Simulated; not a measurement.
System: Nb12HCN12F3 (slab).

```yaml
crystal:
  lattice:
    - [6.20116, 0.00000, 0.00000]
    - [-3.10058, 5.37036, 0.00000]
    - [0.00000, 0.00000, 25.89893]
  atoms:
    - { symbol: Nb, position: [0.16667, 0.33333, 0.30889] }
    - { symbol: Nb, position: [0.16667, 0.83333, 0.30889] }
    - { symbol: Nb, position: [0.66667, 0.33333, 0.30889] }
    - { symbol: Nb, position: [0.66667, 0.83333, 0.30889] }
    - { symbol: N, position: [0.33333, 0.16667, 0.35777] }
    - { symbol: N, position: [0.33333, 0.66667, 0.35777] }
    - { symbol: N, position: [0.83333, 0.16667, 0.35777] }
    - { symbol: N, position: [0.83333, 0.66667, 0.35777] }
    - { symbol: Nb, position: [0.50000, 0.50000, 0.40664] }
    - { symbol: Nb, position: [0.50000, 0.00000, 0.40664] }
    - { symbol: Nb, position: [0.00000, 0.50000, 0.40664] }
    - { symbol: Nb, position: [0.00000, 0.00000, 0.40664] }
    - { symbol: N, position: [0.65578, 0.34249, 0.45462] }
    - { symbol: N, position: [0.66030, 0.81785, 0.45456] }
    - { symbol: N, position: [0.18600, 0.34150, 0.45454] }
    - { symbol: N, position: [0.16759, 0.83699, 0.45560] }
    - { symbol: Nb, position: [0.84389, 0.68400, 0.51295] }
    - { symbol: Nb, position: [0.83628, 0.17418, 0.49646] }
    - { symbol: Nb, position: [0.34105, 0.68610, 0.51167] }
    - { symbol: Nb, position: [0.34143, 0.18440, 0.51570] }
    - { symbol: N, position: [0.00579, 0.51089, 0.54224] }
    - { symbol: N, position: [0.00782, 0.00858, 0.54488] }
    - { symbol: N, position: [0.50555, 0.51204, 0.54676] }
    - { symbol: N, position: [0.49949, 0.00856, 0.54468] }
    - { symbol: F, position: [0.79223, 0.17493, 0.65011] }
    - { symbol: C, position: [0.97823, 0.36845, 0.67527] }
    - { symbol: F, position: [0.95113, 0.57037, 0.66927] }
    - { symbol: F, position: [0.19739, 0.41837, 0.65426] }
    - { symbol: H, position: [0.97381, 0.32453, 0.71655] }
```

Relaxed with some atoms held in place (force components of up to 1.5 eV/Å remain on those).

These are results of DFT PBE+D3(BJ), scalar-relativistic, plane waves, PAW, not measurements.

What can the converged valence pseudo-density and electron localisation function tell about the bonding?

Answer. Nb–N (2.03 Å): ρ at the midpoint is about 0.86 e/Å³; the ELF peaks at about 0.80 in the valence shell of N, 0.6 Å from its nucleus, and drops to about 0.30 between the two atoms: no shared electron pair shows on this line.
Nb–N (2.09 Å): the density is about 0.73 e/Å³ at the midpoint; the ELF peaks at about 0.80 in the valence shell of N, 0.6 Å from its nucleus, and drops to about 0.25 between the two atoms; no shared electron pair shows on this line.

Does the calculation give a band gap?

Answer. It has no gap at the Fermi level at this level of theory.

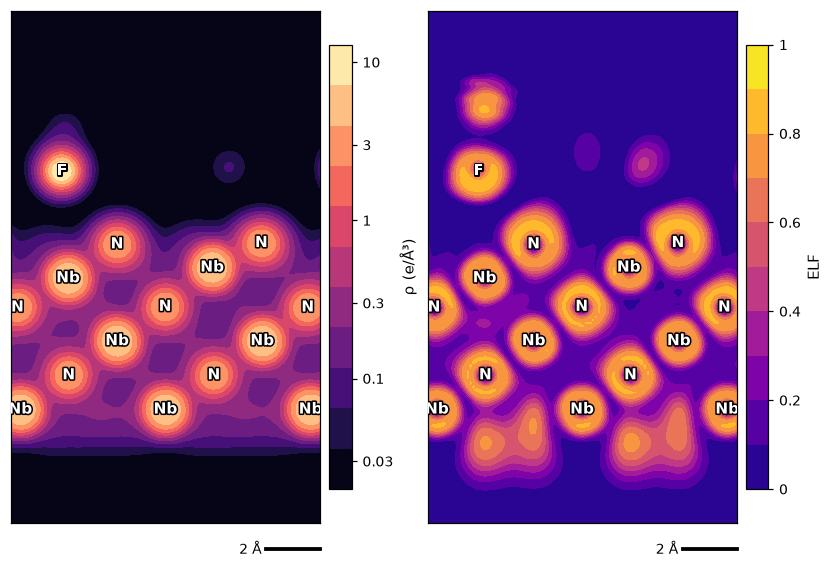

Computed valence pseudo-density and electron localisation function on the (110) plane of the calculation cell, a cut from vacuum to vacuum, in this order. 

Run time: the PBE+D3(BJ) relaxation behind this (29 atoms in its input) took 8.7 min (wall time) on 4 threads of Intel Xeon 6975P-C (Granite Rapids), with a peak memory of 3.1 GiB. Launch command: `dft run input.yaml --threads 4 --pin off --max-ram 10240MiB --backend cpu --events-out ev --progress --plain --runs-dir out`. The host was shared, and the program was a development build.
